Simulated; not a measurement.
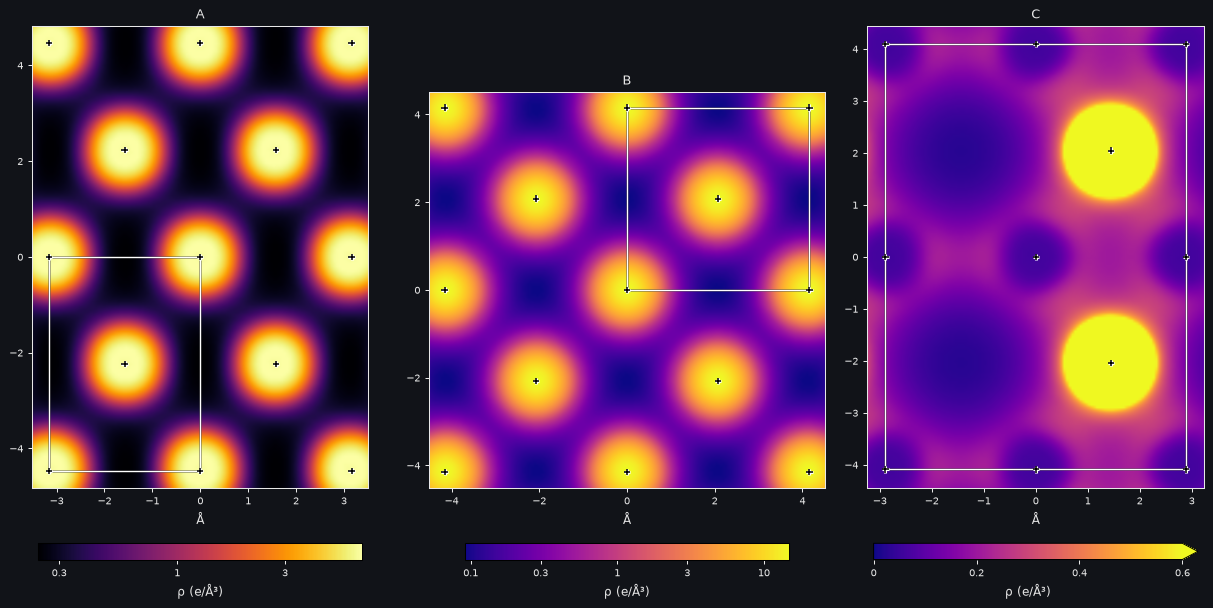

The valence pseudo-density of 3 systems, each on a plane through atoms (crosses mark nuclei in the plane).

The calculation used DFT PBE, scalar-relativistic, plane waves, PAW.

System 1: Mo, the (11̄0) plane of the conventional cell. Space group Im-3m; computed without spin polarisation.

```xyz
2
Lattice="3.1604 0.0000 0.0000 0.0000 3.1604 0.0000 0.0000 0.0000 3.1604" Properties=species:S:1:pos:R:3 pbc="T T T"
Mo    0.0000    0.0000    0.0000
Mo    1.5802    1.5802    1.5802
```

System 2: Al₂Cu, the (110) plane of the conventional cell. Space group Fm-3m; a cell that goes back to a database of computed crystals (as listed there, or changed since), not necessarily the ambient phase; computed without spin polarisation.

```
CELL_PARAMETERS angstrom
4.08926 4.08926 0.00000
-4.08926 4.08926 0.00000
0.00000 0.00000 5.78246
ATOMIC_POSITIONS crystal
Al 0.25000 0.25000 0.25000
Al 0.25000 0.75000 0.75000
Al 0.75000 0.75000 0.25000
Al 0.75000 0.25000 0.75000
Al 0.25000 0.75000 0.25000
Al 0.25000 0.25000 0.75000
Al 0.75000 0.25000 0.25000
Al 0.75000 0.75000 0.75000
Cu 0.00000 0.50000 0.00000
Cu 0.00000 0.00000 0.50000
Cu 0.50000 0.00000 0.00000
Cu 0.50000 0.50000 0.50000
```

System 3: Au, the (010) plane of the conventional cell. Space group Fm-3m; computed without spin polarisation.

```
Au
1.0
     4.15811    0.00000    0.00000
     0.00000    4.15811    0.00000
     0.00000    0.00000    4.15811
Au
4
Direct
  0.00000 0.00000 0.00000
  0.50000 0.50000 0.00000
  0.50000 0.00000 0.50000
  0.00000 0.50000 0.50000
```

Match each panel to its system.

Panel A is system 1, Mo: the plane holds Mo. Mo–Mo (2.74 Å): ρ is about 0.37 e/Å³ halfway. Panel B is system 3, Au: the plane holds Au. Au–Au (2.94 Å): ρ at the midpoint is about 0.25 e/Å³. Panel C is system 2, Al₂Cu: the plane holds Al and Cu. Al–Cu (2.50 Å): ρ is about 0.31 e/Å³ halfway.

Cost: 3 timed runs behind this (PBE cell relaxation) took 5.7 to 46 s of wall time each, on one thread of Intel Xeon 6975P-C (Granite Rapids) or Intel Xeon Platinum 8488C (Sapphire Rapids). Launch command: `dft run input.yaml --threads 1 --pin off --max-ram 2560MiB --backend cpu --events-out ev --progress --plain --runs-dir out`. The hosts were shared with other jobs. The program was a development build.
